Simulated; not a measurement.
# TiS2: how the settings move a single-point run

Aim: see which settings change the result for TiS2, by how much, and at what cost.

Program: an electronic-structure code. Level of theory: reference: DFT, PBEsol, plane waves, PAW. These are calculated values, not measurements.

2 further runs of the same task are left out: 2 that didn't finish.

### Step 1. The structure to begin with

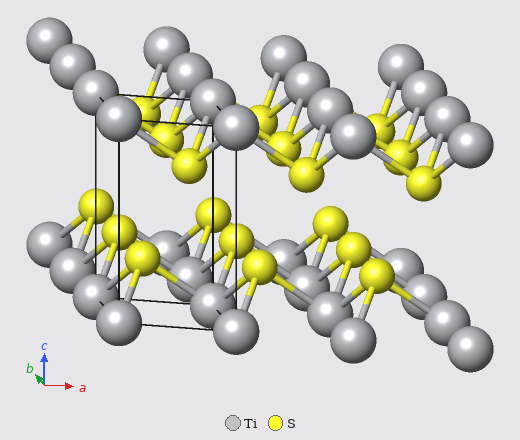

Start, viewed slightly off an axis; titanium light grey, sulfur yellow. 3×3×1 cells are drawn. Atoms on the faces are drawn again on the opposite ones.

Structure file:

```cif
data_structure
_symmetry_space_group_name_H-M 'P-3m1'
_symmetry_Int_Tables_number 164
_cell_length_a 3.4109
_cell_length_b 3.4109
_cell_length_c 5.7407
_cell_angle_alpha 90.000
_cell_angle_beta 90.000
_cell_angle_gamma 120.000
_cell_volume 57.84
loop_
_atom_site_label
_atom_site_type_symbol
_atom_site_symmetry_multiplicity
_atom_site_Wyckoff_symbol
_atom_site_fract_x
_atom_site_fract_y
_atom_site_fract_z
_atom_site_occupancy
Ti1 Ti 1 a 0.00000 0.00000 0.00000 1
S1 S 2 d 0.33333 0.66667 0.24483 1
```

### Step 2. Baseline

input.yaml

```yaml
crystal:
  lattice:
    - [3.4109118758, 0.0, 0.0]
    - [-1.7054559379, 2.9539363345, 0.0]
    - [0.0, 0.0, 5.7407101484]
  atoms:
    - { symbol: Ti, position: [0.0, 0.0, 0.0] }
    - { symbol: S, position: [0.3333333333, 0.6666666667, 0.2448339574] }
    - { symbol: S, position: [0.6666666667, 0.3333333333, 0.7551660426] }
kpoints:
  mp_grid: { grid: [6, 6, 4] }
hamiltonian:
  xc: pbesol
scf:
  occupations: { method: fermi_dirac, width: 0.02 }
  n_extra_bands: 4
output:
  forces: true
  stress: true
  eigenvalues: true
  write_density: true
  write_potential: true
  elf: true
  volumetric_format: npy
```

Started as:

```sh
$ dft run input.yaml --threads 4 --pin off --max-ram 3686MiB --backend cpu --events-out ev --progress --plain --runs-dir out
```

Excerpt of the output:

```text
[...]
Basis set: ecut = 420 eV, 1123 PW (Γ), exchange–correlation on 48×48×80 points (8 copies of the dense FFT grid, shifted against one another)
[...]
k-points: 24 of 144
[...]
SCF iter   1: F=—  HF=-4247.705239 eV  |F-HF|=—  |Δ(HF+E_count)|=         —  Δρ=4.65e-3  dr2=1.29e-2  ethr=1.77e-3  ⟨swp⟩=5.5  Hψ=2077  notcnv=0
preconditioner: auto → LDOS  [insulator: Δε(μ)=0.077 eV  Ē_g=7.005 eV  σ=0.020 eV  W_gap=0.67  n_scr=10 (ndim 8)  ℏωp=19.5 eV  f_vac=0.012  D(μ)=0.72/eV (n_scr^D=2)  ε∞_Penn≈8.8  β→1.0]
SCF iter   2: F=—  HF=-4247.703760 eV  |F-HF|=—  |Δ(HF+E_count)|=   1.48e-3  Δρ=3.57e-3  dr2=7.08e-3  ethr=5.38e-5  ⟨swp⟩=2.1  Hψ=963  notcnv=0
[...]
SCF iter   6: F=—  HF=-4247.701311 eV  |F-HF|=—  |Δ(HF+E_count)|=   1.97e-5  Δρ=2.16e-5  dr2=1.09e-7  ethr=7.47e-8  ⟨swp⟩=2.5  Hψ=548  notcnv=0
SCF iter   7: F=-4247.701311 eV  HF=-4247.701311 eV  |F-HF|=1.35e-9  |Δ(HF+E_count)|=   1.67e-7  Δρ=3.04e-6  dr2=2.78e-9  ethr=4.17e-10  ⟨swp⟩=8.1  Hψ=2194  notcnv=0
[...]
SCF converged after 7 iterations
Free energy (F): -4247.701311 eV
[...]
E sigma→0 (E₀):  -4247.700814 eV
[...]
Fermi energy:    7.624349 eV
[...]
  P = ⅓ Tr σ = -2.2996 GPa (-22.996 kbar)
[...]
```

It took 0.59 s on 4 threads of Intel Xeon 6975P-C (Granite Rapids), shared host; peak memory 0.36 GiB.

### Step 3. Changing settings: mp_grid.shift [0, 0, 0.5]

input.yaml: that of step 2 with these lines changed.

```diff
@@ -10,3 +10,3 @@
 kpoints:
-  mp_grid: { grid: [6, 6, 4] }
+  mp_grid: { grid: [6, 6, 4], shift: [0, 0, 0.5] }
 hamiltonian:
@@ -20,5 +20 @@
   eigenvalues: true
-  write_density: true
-  write_potential: true
-  elf: true
-  volumetric_format: npy
```

Started as:

```sh
$ dft run input.yaml --threads 4 --pin off --max-ram 3686MiB --backend cpu --events-out ev --progress --plain --runs-dir out
```

The log of the run, cut to the lines that bear on the results:

```text
Warning: RAYON_NUM_THREADS=4 ignored (pool sized by the plan → 4); use --threads N
scf.n_extra_bands = 4 over 12 filled bands (N_el = 24.0): the run solves 16 bands
[...]
Pseudopotentials: kind: paw
Pseudopotential: Ti, paw, valence charge 12, recommended cutoff 420 eV (normal), Ti.paw
Pseudopotential: S, paw, valence charge 6, recommended cutoff 420 eV (normal), S.paw
Functional definition: PBEsol
[...]
Crystal: 3 atoms, lattice volume = 57.841 Å³
Basis set: ecut = 420 eV, 1123 PW (Γ), exchange–correlation on 48×48×80 points (8 copies of the dense FFT grid, shifted against one another)
Bands: 16, of which v1, the nominal top of the filled ones, is band 12 counted from 1 (11 counted from 0)
Symmetry: 12 space group operations
Space group: P-3m1 (ITA 164), of the structure as read, at distance tolerance 3.9e-5 Å
k-points: 20 of 144
[...]
SCF iter   1: F=—  HF=-4247.704765 eV  |F-HF|=—  |Δ(HF+E_count)|=         —  Δρ=4.62e-3  dr2=1.33e-2  ethr=1.77e-3  ⟨swp⟩=5.5  Hψ=1710  notcnv=0
[...]
SCF iter   7: F=-4247.700835 eV  HF=-4247.700835 eV  |F-HF|=8.16e-9  |Δ(HF+E_count)|=   2.74e-7  Δρ=5.10e-6  dr2=2.59e-8  ethr=4.17e-10  ⟨swp⟩=4.5  Hψ=1051  notcnv=0
the search or the solves at the SCF's close seem to have found levels that the self-consistency loop had missed (the run counts 1). By its estimate they hold under 1e-12 electrons; where the run keeps them, the occupations were computed again with them
[...]
SCF converged after 7 iterations
Free energy (F): -4247.700835 eV
[...]
E sigma→0 (E₀):  -4247.699938 eV
Entropy (-TS):   -0.001794 eV (-0.598 meV/atom)
Fermi energy:    7.620689 eV
[...]
--- Forces (eV/Å), atoms counted from 1 ---
  atom   1  Ti     0.00000000     0.00000000     0.00000000
  atom   2  S      0.00000000    -0.00000000    -0.02813335
  atom   3  S     -0.00000000     0.00000000     0.02813335
[...]
--- Stress (GPa, compression-positive) ---
       -3.110966       0.000000      -0.000000
        0.000000      -3.110966      -0.000000
       -0.000000      -0.000000      -0.724691
  P = ⅓ Tr σ = -2.3155 GPa (-23.155 kbar)
--- Band table (eV; the first three rows and the last of 20) ---
  k-point 0: bands = ["-49.7593", "-26.1024", "-26.0530", "-26.0530", "-6.1188", "-4.5232", "2.4117", "4.7681", "4.7681", "7.1495", "7.6562", "7.6562", "8.0584", "8.0584", "8.7143", "11.2109"]
[...]
```

Run time: 0.56 s. Hardware: 4 threads of Intel Xeon 6975P-C (Granite Rapids), shared host; peak memory 0.34 GiB.

Changing the k-point mesh leaves the energy as it was (+0.2 meV/atom).

### Step 4. Changed: mp_grid.grid [3, 3, 3]

input.yaml: that of step 2 with these lines changed.

```diff
@@ -10,3 +10,3 @@
 kpoints:
-  mp_grid: { grid: [6, 6, 4] }
+  mp_grid: { grid: [3, 3, 3] }
 hamiltonian:
@@ -20,5 +20 @@
   eigenvalues: true
-  write_density: true
-  write_potential: true
-  elf: true
-  volumetric_format: npy
```

Started as:

```sh
$ dft run input.yaml --threads 4 --pin off --max-ram 3686MiB --backend cpu --events-out ev --progress --plain --runs-dir out
```

The log of the run, cut to the lines that bear on the results:

```text
Warning: RAYON_NUM_THREADS=4 ignored (pool sized by the plan → 4); use --threads N
scf.n_extra_bands = 4 over 12 filled bands (N_el = 24.0): the run solves 16 bands
[...]
[... 4 set-up lines as earlier in the session ...]
[...]
Crystal: 3 atoms, lattice volume = 57.841 Å³
Basis set: ecut = 420 eV, 1123 PW (Γ), exchange–correlation on 48×48×80 points (8 copies of the dense FFT grid, shifted against one another)
Bands: 16, of which v1, the nominal top of the filled ones, is band 12 counted from 1 (11 counted from 0)
[... 2 set-up lines as earlier in the session ...]
k-points: 7 of 27
[...]
SCF iter   7: F=-4247.398469 eV  HF=-4247.398469 eV  |F-HF|=8.52e-9  |Δ(HF+E_count)|=   1.51e-7  Δρ=3.93e-6  dr2=1.37e-8  ethr=4.17e-10  ⟨swp⟩=4.0  Hψ=364  notcnv=0
[...]
SCF converged after 7 iterations
Free energy (F): -4247.398469 eV
[...]
E sigma→0 (E₀):  -4247.394873 eV
Entropy (-TS):   -0.007193 eV (-2.398 meV/atom)
Fermi energy:    7.684030 eV
[...]
--- Forces (eV/Å), atoms counted from 1 ---
  atom   1  Ti     0.00000000    -0.00000000     0.00000000
  atom   2  S      0.00000000    -0.00000000    -0.13385346
  atom   3  S     -0.00000000     0.00000000     0.13385346
[...]
--- Stress (GPa, compression-positive) ---
       -1.004366       0.000000       0.000000
        0.000000      -1.004366      -0.000000
        0.000000      -0.000000      -1.095919
  P = ⅓ Tr σ = -1.0349 GPa (-10.349 kbar)
--- Band table (eV; the first three rows and the last of 7) ---
  k-point 0: bands = ["-49.7832", "-26.1663", "-26.0562", "-26.0562", "-6.1220", "-4.4217", "2.2821", "4.7812", "4.7812", "7.5625", "7.7142", "7.7142", "8.0444", "8.0444", "8.4908", "11.1856"]
[...]
```

It took 0.39 s on 4 threads of Intel Xeon 6975P-C (Granite Rapids), shared host; peak memory 0.34 GiB.

Changing the k-point mesh moves the energy by +100.9 meV/atom, and the pressure goes from -2.3 to -1.0 GPa and the largest force goes from 0.04 to 0.13 eV/Å. The energy is not variational in the mesh, so the sign tells nothing.

### Step 5. Variant: occupations.method cold, occupations.width 0.05

input.yaml: that of step 2 with these lines changed.

```diff
@@ -14,3 +14,3 @@
 scf:
-  occupations: { method: fermi_dirac, width: 0.02 }
+  occupations: { method: cold, width: 0.05 }
   n_extra_bands: 4
@@ -20,5 +20 @@
   eigenvalues: true
-  write_density: true
-  write_potential: true
-  elf: true
-  volumetric_format: npy
```

Started as:

```sh
$ dft run input.yaml --threads 4 --pin off --max-ram 3686MiB --backend cpu --events-out ev --progress --plain --runs-dir out
```

The log of the run, cut to the lines that bear on the results:

```text
Warning: RAYON_NUM_THREADS=4 ignored (pool sized by the plan → 4); use --threads N
scf.n_extra_bands = 4 over 12 filled bands (N_el = 24.0): the run solves 16 bands
[...]
[... 4 set-up lines as earlier in the session ...]
[...]
Crystal: 3 atoms, lattice volume = 57.841 Å³
Basis set: ecut = 420 eV, 1123 PW (Γ), exchange–correlation on 48×48×80 points (8 copies of the dense FFT grid, shifted against one another)
Bands: 16, of which v1, the nominal top of the filled ones, is band 12 counted from 1 (11 counted from 0)
[... 2 set-up lines as earlier in the session ...]
k-points: 24 of 144
[...]
Stability not checked: this state was not tested for a lower state beside it, because cold or Methfessel-Paxton smearing, or corrected tetrahedra, fill the levels in a way that the test cannot read (fill_not_monotonic; see scf.lower_state_search)
Free energy (F): -4247.700754 eV
[...]
E sigma→0 (E₀):  -4247.700829 eV
Entropy (-TS):   0.000226 eV (0.075 meV/atom)
Fermi energy:    7.619885 eV
[...]
--- Forces (eV/Å), atoms counted from 1 ---
  atom   1  Ti    -0.00000000    -0.00000000     0.00000000
  atom   2  S      0.00000000    -0.00000000    -0.03698944
  atom   3  S      0.00000000     0.00000000     0.03698944
[...]
--- Stress (GPa, compression-positive) ---
       -3.077866       0.000000       0.000000
        0.000000      -3.077866      -0.000000
       -0.000000      -0.000000      -0.803245
  P = ⅓ Tr σ = -2.3197 GPa (-23.197 kbar)
--- Band table (eV; the first three rows and the last of 24) ---
  k-point 0: bands = ["-49.7640", "-26.1093", "-26.0562", "-26.0562", "-6.1530", "-4.4558", "2.2677", "4.7627", "4.7627", "7.5318", "7.6801", "7.6801", "8.0574", "8.0574", "8.5222", "11.1710"]
[...]
```

It took 0.48 s on 4 threads of Intel Xeon 6975P-C (Granite Rapids), shared host; peak memory 0.36 GiB.

Changing the smearing leaves the energy as it was (0.0 meV/atom).

### Step 6. Variant: xc_grid 3

input.yaml: that of step 2 with these lines changed.

```diff
@@ -20,5 +20,3 @@
   eigenvalues: true
-  write_density: true
-  write_potential: true
-  elf: true
-  volumetric_format: npy
+basis:
+  xc_grid: 3
```

Started as:

```sh
$ dft run input.yaml --threads 4 --pin off --max-ram 3686MiB --backend cpu --events-out ev --progress --plain --runs-dir out
```

The log of the run, cut to the lines that bear on the results:

```text
Warning: RAYON_NUM_THREADS=4 ignored (pool sized by the plan → 4); use --threads N
scf.n_extra_bands = 4 over 12 filled bands (N_el = 24.0): the run solves 16 bands
[...]
[... 4 set-up lines as earlier in the session ...]
[...]
Crystal: 3 atoms, lattice volume = 57.841 Å³
Basis set: ecut = 420 eV, 1123 PW (Γ), exchange–correlation on 72×72×120 points (27 copies of the dense FFT grid, shifted against one another)
Bands: 16, of which v1, the nominal top of the filled ones, is band 12 counted from 1 (11 counted from 0)
[... 2 set-up lines as earlier in the session ...]
k-points: 24 of 144
[...]
SCF iter   7: F=-4247.701313 eV  HF=-4247.701313 eV  |F-HF|=1.24e-9  |Δ(HF+E_count)|=   1.67e-7  Δρ=3.12e-6  dr2=3.04e-9  ethr=4.17e-10  ⟨swp⟩=4.1  Hψ=1265  notcnv=0
[...]
SCF converged after 7 iterations
Free energy (F): -4247.701313 eV
[...]
E sigma→0 (E₀):  -4247.700816 eV
Entropy (-TS):   -0.000993 eV (-0.331 meV/atom)
Fermi energy:    7.624349 eV
[...]
--- Forces (eV/Å), atoms counted from 1 ---
  atom   1  Ti    -0.00000000     0.00000000     0.00000000
  atom   2  S      0.00000000    -0.00000000    -0.04109724
  atom   3  S     -0.00000000     0.00000000     0.04109724
[...]
--- Stress (GPa, compression-positive) ---
       -3.024048       0.000000       0.000000
        0.000000      -3.024048      -0.000000
        0.000000      -0.000000      -0.850793
  P = ⅓ Tr σ = -2.2996 GPa (-22.996 kbar)
--- Band table (eV; the first three rows and the last of 24) ---
  k-point 0: bands = ["-49.7667", "-26.1122", "-26.0586", "-26.0586", "-6.1521", "-4.4547", "2.2675", "4.7627", "4.7627", "7.5322", "7.6815", "7.6815", "8.0557", "8.0557", "8.5205", "11.1706"]
[...]
```

It took 0.49 s on 4 threads of Intel Xeon 6975P-C (Granite Rapids), shared host; peak memory 0.37 GiB.

Changing the numerical grids hardly moves the energy: 0.0 meV/atom.

### Step 7. Changing settings: occupations.width 0.05

input.yaml: that of step 2 with these lines changed.

```diff
@@ -14,3 +14,3 @@
 scf:
-  occupations: { method: fermi_dirac, width: 0.02 }
+  occupations: { method: fermi_dirac, width: 0.05 }
   n_extra_bands: 4
@@ -20,5 +20 @@
   eigenvalues: true
-  write_density: true
-  write_potential: true
-  elf: true
-  volumetric_format: npy
```

Started as:

```sh
$ dft run input.yaml --threads 4 --pin off --max-ram 3686MiB --backend cpu --events-out ev --progress --plain --runs-dir out
```

The log of the run, cut to the lines that bear on the results:

```text
Warning: RAYON_NUM_THREADS=4 ignored (pool sized by the plan → 4); use --threads N
scf.n_extra_bands = 4 over 12 filled bands (N_el = 24.0): the run solves 16 bands
[...]
[... 4 set-up lines as earlier in the session ...]
[...]
Crystal: 3 atoms, lattice volume = 57.841 Å³
Basis set: ecut = 420 eV, 1123 PW (Γ), exchange–correlation on 48×48×80 points (8 copies of the dense FFT grid, shifted against one another)
Bands: 16, of which v1, the nominal top of the filled ones, is band 12 counted from 1 (11 counted from 0)
[... 2 set-up lines as earlier in the session ...]
k-points: 24 of 144
[...]
SCF iter   7: F=-4247.704488 eV  HF=-4247.704488 eV  |F-HF|=1.44e-8  |Δ(HF+E_count)|=   3.75e-7  Δρ=6.62e-6  dr2=4.57e-8  ethr=4.17e-10  ⟨swp⟩=4.3  Hψ=1282  notcnv=0
[...]
SCF converged after 7 iterations
Free energy (F): -4247.704488 eV
[...]
E sigma→0 (E₀):  -4247.700478 eV
Entropy (-TS):   -0.008019 eV (-2.673 meV/atom)
Fermi energy:    7.618330 eV
[...]
--- Forces (eV/Å), atoms counted from 1 ---
  atom   1  Ti    -0.00000000     0.00000000     0.00000000
  atom   2  S      0.00000000    -0.00000000    -0.03313814
  atom   3  S      0.00000000     0.00000000     0.03313814
[...]
--- Stress (GPa, compression-positive) ---
       -3.085007       0.000000      -0.000000
        0.000000      -3.085007      -0.000000
       -0.000000      -0.000000      -0.775846
  P = ⅓ Tr σ = -2.3153 GPa (-23.153 kbar)
--- Band table (eV; the first three rows and the last of 24) ---
  k-point 0: bands = ["-49.7569", "-26.1016", "-26.0500", "-26.0500", "-6.1541", "-4.4571", "2.2670", "4.7638", "4.7638", "7.5298", "7.6791", "7.6791", "8.0622", "8.0622", "8.5268", "11.1732"]
[...]
```

Run time: 0.49 s. Hardware: 4 threads of Intel Xeon 6975P-C (Granite Rapids), shared host; peak memory 0.35 GiB.

Changing the smearing hardly moves the energy: +0.1 meV/atom.

### Step 8. Changed: mixing.ndim 2

input.yaml: that of step 2 with these lines changed.

```diff
@@ -16,2 +16,4 @@
   n_extra_bands: 4
+  mixing: { ndim: 2 }
+  max_iter: 53
 output:
@@ -20,5 +22 @@
   eigenvalues: true
-  write_density: true
-  write_potential: true
-  elf: true
-  volumetric_format: npy
```

Started as:

```sh
$ dft run input.yaml --threads 4 --pin off --max-ram 3686MiB --backend cpu --events-out ev --progress --plain --runs-dir out
```

The log of the run, cut to the lines that bear on the results:

```text
Warning: RAYON_NUM_THREADS=4 ignored (pool sized by the plan → 4); use --threads N
scf.n_extra_bands = 4 over 12 filled bands (N_el = 24.0): the run solves 16 bands
[...]
[... 4 set-up lines as earlier in the session ...]
[...]
Crystal: 3 atoms, lattice volume = 57.841 Å³
Basis set: ecut = 420 eV, 1123 PW (Γ), exchange–correlation on 48×48×80 points (8 copies of the dense FFT grid, shifted against one another)
Bands: 16, of which v1, the nominal top of the filled ones, is band 12 counted from 1 (11 counted from 0)
[... 2 set-up lines as earlier in the session ...]
k-points: 24 of 144
[...]
SCF iter   7: F=-4247.701311 eV  HF=-4247.701311 eV  |F-HF|=4.62e-8  |Δ(HF+E_count)|=   2.56e-7  Δρ=8.99e-6  dr2=9.01e-8  ethr=4.17e-10  ⟨swp⟩=3.1  Hψ=1479  notcnv=0
[...]
SCF converged after 7 iterations
Free energy (F): -4247.701311 eV
[...]
E sigma→0 (E₀):  -4247.700814 eV
Entropy (-TS):   -0.000993 eV (-0.331 meV/atom)
Fermi energy:    7.624454 eV
[...]
--- Forces (eV/Å), atoms counted from 1 ---
  atom   1  Ti     0.00000000    -0.00000000     0.00000000
  atom   2  S      0.00000000    -0.00000000    -0.04108730
  atom   3  S      0.00000000     0.00000000     0.04108730
[...]
--- Stress (GPa, compression-positive) ---
       -3.023768      -0.000000       0.000000
        0.000000      -3.023768      -0.000000
        0.000000      -0.000000      -0.850871
  P = ⅓ Tr σ = -2.2995 GPa (-22.995 kbar)
--- Band table (eV; the first three rows and the last of 24) ---
  k-point 0: bands = ["-49.7667", "-26.1122", "-26.0585", "-26.0585", "-6.1520", "-4.4546", "2.2676", "4.7628", "4.7628", "7.5322", "7.6816", "7.6816", "8.0558", "8.0558", "8.5205", "11.1706"]
[...]
```

It took 0.54 s on 4 threads of Intel Xeon 6975P-C (Granite Rapids), shared host; peak memory 0.35 GiB.

Energy and cycle count are those of the reference, so the change (mixing) left the result and the number of cycles as they were.

### Step 9. All runs together

| run | ending | energy change | pressure (GPa) | gap (eV) | force (eV/Å) | cycles | time |
| --- | --- | --- | --- | --- | --- | --- | --- |
| reference | converged | 0 | -2.3 | 0.00 | 0.04 | 7 | 0.59 s |
| 1: mp_grid.shift [0, 0, 0.5] | converged | +0.2 meV/atom | -2.3 | 0.00 | 0.03 | 7 | 0.56 s |
| 2: mp_grid.grid [3, 3, 3] | converged | +100.9 meV/atom | -1.0 | 0.00 | 0.13 | 7 | 0.39 s |
| 3: occupations.method cold, occupations.width 0.05 | converged | 0.0 meV/atom (σ→0) | -2.3 | 0.00 | 0.04 | 7 | 0.48 s |
| 4: xc_grid 3 | converged | 0.0 meV/atom | -2.3 | 0.00 | 0.04 | 7 | 0.49 s |
| 5: occupations.width 0.05 | converged | +0.1 meV/atom (σ→0) | -2.3 | 0.00 | 0.03 | 7 | 0.49 s |
| 6: mixing.ndim 2 | converged | 0.0 meV/atom | -2.3 | 0.00 | 0.04 | 7 | 0.54 s |

Times don't compare one to one where runs were asked for different outputs or read a saved state (see the inputs); cycles may leave out searches for a lower state.

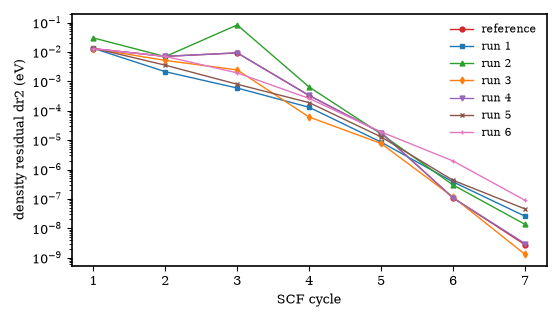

Residual by cycle in the longest SCF loop of each run; runs are numbered as in the table.

The reference leaves spin out although Ti can carry a moment, so its state need not be the lowest.
